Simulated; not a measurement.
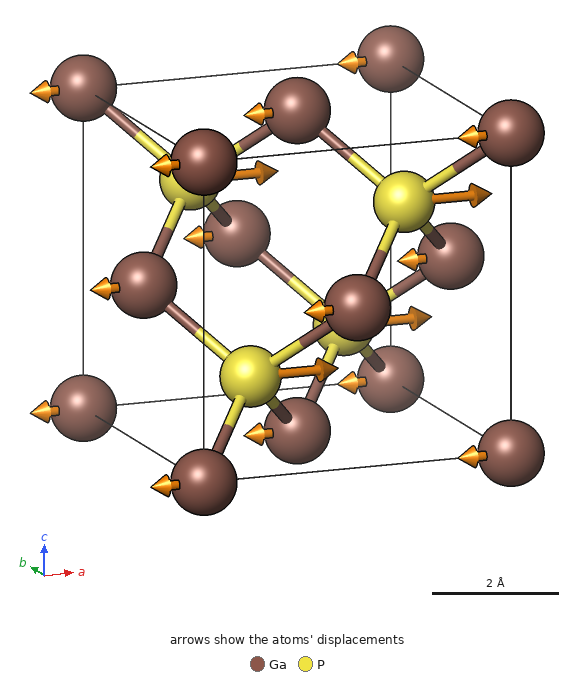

The lowest optical mode of a crystal of GaP relaxed at 12 GPa, space group F-43m (No. 216), at the zone centre. The orange arrows are the displacements of the atoms (eigenvector over the root of the mass), of arbitrary overall length and sign. A ball-and-stick model of the conventional cell (4 times the calculation's cell), seen slightly off an axis. Lengths and directions refer to the drawn axes.

These are results of DFT PBEsol, scalar-relativistic, plane waves, PAW, not measurements. Settings: plane-wave cutoff 420 eV; k-point mesh 10 × 10 × 10; occupations fixed; target pressure 12 GPa; no spin polarisation.

Frequencies are those without the non-analytic (LO–TO) term.

> Is the structure stable against all modes at this point?

Yes: this softest mode has a real frequency, and so have all others here. That speaks for this wave vector alone: the rest of the zone wasn't checked in this run. This is the T₂ mode (triply degenerate; one member of the set is drawn) at 408 cm⁻¹, the only optical level, infrared- and Raman-active by symmetry. The P sublattice moves against the Ga sublattice, along a; the kinetic energy is shared as P 69 %, Ga 31 %. Its infrared intensity is 12 (D/Å)²/amu for the set. The value is the transverse one; the longitudinal partner lies at 436 cm⁻¹.

Cost: the PBEsol phonon run behind this took 2.3 min (wall time) on one thread of Intel Xeon at 2.5 GHz (Skylake/Cascade Lake), with a peak memory of 0.63 GiB. Command: `dft run input.yaml --threads 1 --pin off --max-ram 3072MiB --backend cpu --events-out ev --progress --plain --runs-dir out`. The host was shared with other jobs. The program was a development build.
